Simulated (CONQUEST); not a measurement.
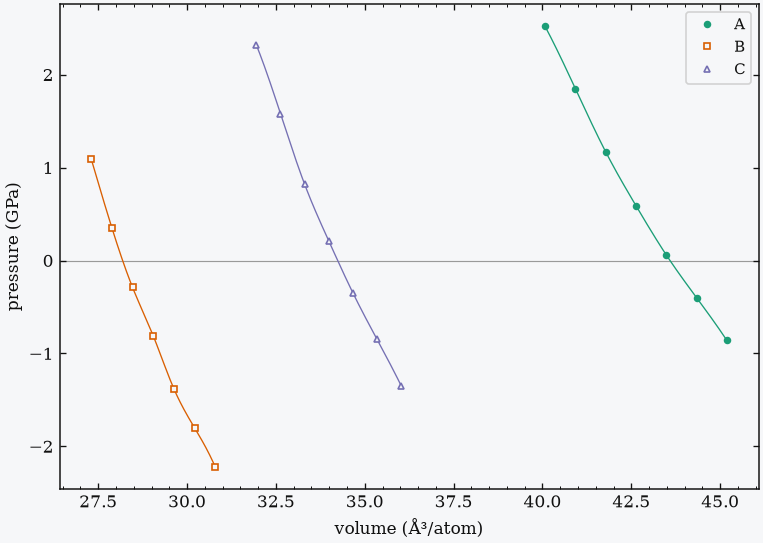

The figure shows the pressure against volume, with one curve for each element, for Br, Cl and I (all in space group Cmce (No. 64)). The labels are replaced by letters.

Computed with CONQUEST 1.3: DFT in numerical atomic orbitals with pseudopotentials, no spin polarisation; energies at scaled volumes of the given cell, shape and fractions fixed, counted from the fit's minimum, third-order Birch-Murnaghan fit. Level: PBEsol.

| setting | value |
| --- | --- |
| occupations | Fermi–Dirac |
| smearing width | 0.05 eV |
| potentials | PseudoDojo NC PBEsol |

**Which letter stands for which compound?**

A: I; B: Cl; C: Br.

Caveats: the atomic fractions, and in a volume scan the shape, are frozen while scaling, which makes layered, chain and framework solids too stiff.

Run times: 3 timed runs behind this (PBEsol equation of state) took 4.6 to 9.4 min of wall time each, on one thread of various AMD EPYC and Intel Xeon processors. The hosts were shared with other jobs, which can slow a run.
